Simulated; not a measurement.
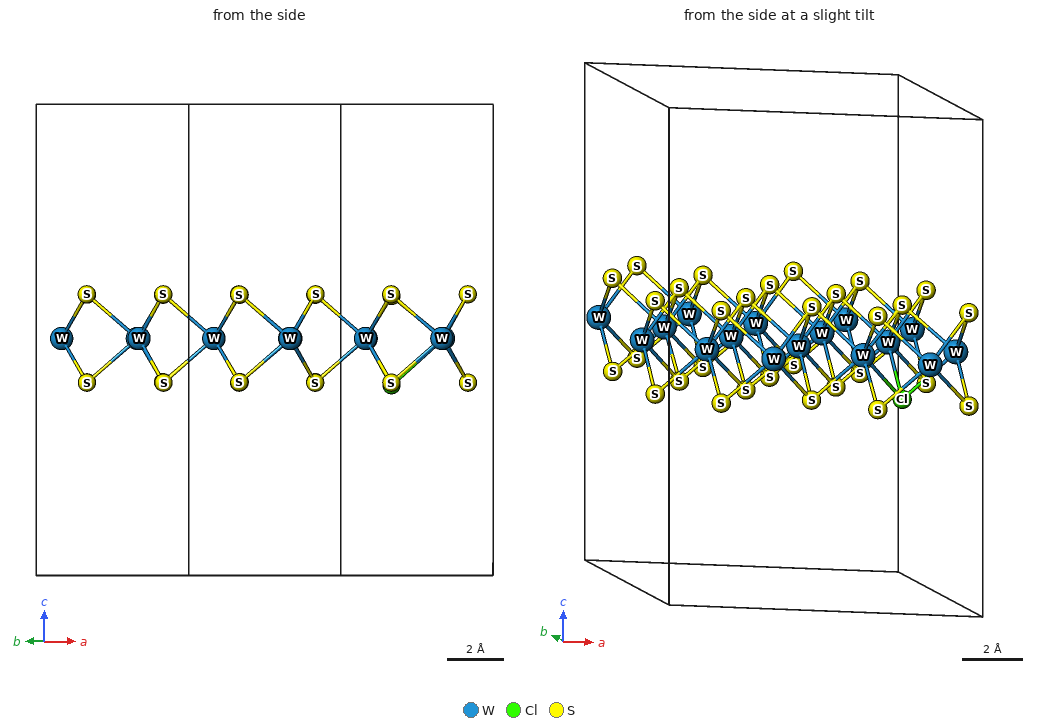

A ball-and-stick picture of a periodic sheet, seen from the side and from the side at a slight tilt. The surface normal points up in side views; the box is the simulation cell.

The cell holds 12 W, 23 S, 1 Cl.

Question: Are the two faces alike, and what ends them?

Answer: The top face ends in S, the bottom face in Cl and S. The faces differ, so the slab can carry a dipole.

Question: Estimate the thickness.

Answer: About 3.3 Å from the lowest to the highest atom, with about 14 Å of vacuum to the next image.

Question: Count the planes and say what each contains, starting at the top.

Answer: Three planes: S / W / S11Cl.

Question: How are the atoms bonded?

Answer: The Cl atoms are each bonded to three W in a trigonal pyramidal arrangement at about 2.5 Å. Each S has three W in a trigonal pyramidal arrangement at about 2.4 Å. W takes three kinds of site: three a cell with five S and one Cl in a trigonal prismatic arrangement (about 2.4 Å to S, 2.5 Å to Cl); six a cell with six S in a trigonal prismatic arrangement at about 2.4 Å; three a cell with six S in a trigonal prismatic arrangement at about 2.4 Å. Some metal-metal contacts may not be counted. The contacts within bonding distance build W12S23Cl layers parallel to the surface.

The initial geometry was a structure listed in the Materials Project, repeated into a supercell with a point defect put in. The atoms were relaxed in a fixed cell with DFT PBE+D3(BJ), scalar-relativistic, plane waves, PAW.

The PBE+D3(BJ) relaxation behind this (36 atoms in its input) took 17 min (wall time) on 4 threads of Intel Xeon Platinum 8259CL (Skylake/Cascade Lake), with a peak memory of 7.8 GiB. The command was `dft run input.yaml --threads 4 --pin off --max-ram 10240MiB --backend cpu --events-out ev --progress --plain --runs-dir out`. The host was shared, so the time is rough. The program was a development build.
